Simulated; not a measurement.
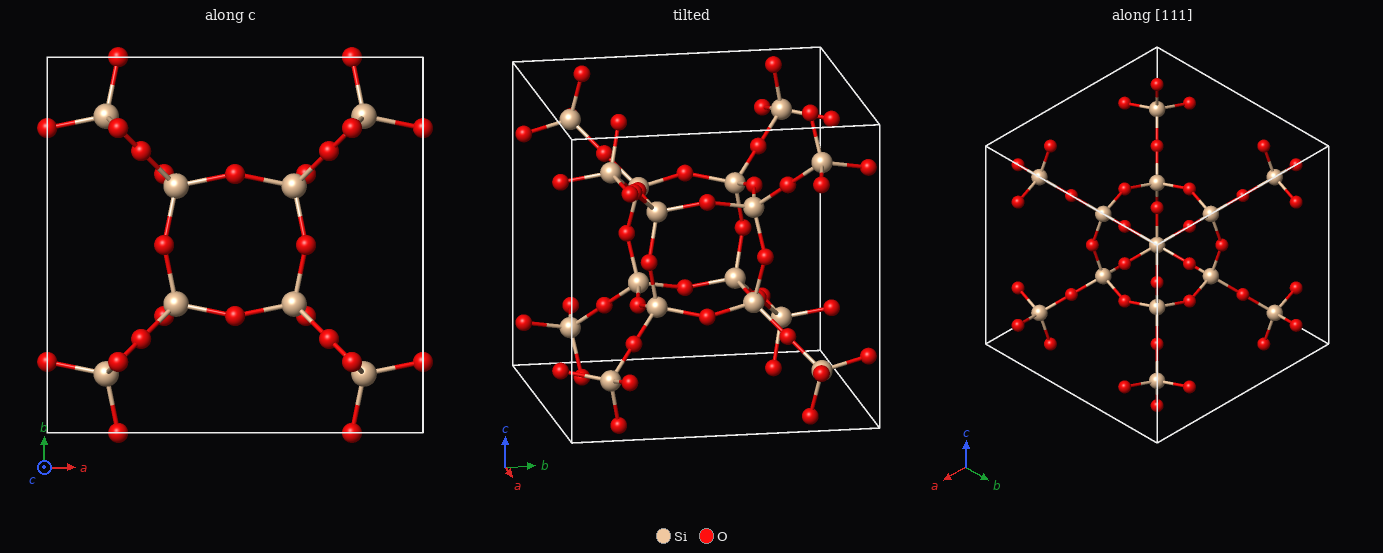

Structure drawing (ball-and-stick), viewed along the c axis, slightly off an axis and along [111]. One conventional unit cell is outlined, and atoms on its boundary appear in each equivalent place.

Unit-cell dimensions: a = 9.883 Å, b = 9.883 Å, c = 9.883 Å, α = 90.00°, β = 90.00°, γ = 90.00°.

The composition is SiO$_{2}$.

Q: Lattice type?

A: Body-centred cubic.

Q: What is the coordination of Si?

A: Each Si has four O in a tetrahedral arrangement at about 1.6 Å.

Q: What surrounds each O atom?

A: Each O has two Si at about 1.6 Å.

Q: Describe the bonded network.

A: The bonds build a three-dimensional framework.

Provenance: a structure listed in the Materials Project. Earlier steps of the study may have refined or changed the cell and positions. A calculation with the program used it as input.

Timing: a run of the calculation behind this (24 atoms in its input) needed 18 s of wall time on one thread of Arm Neoverse V2. The host was shared, so the time is rough. The program was a development build.
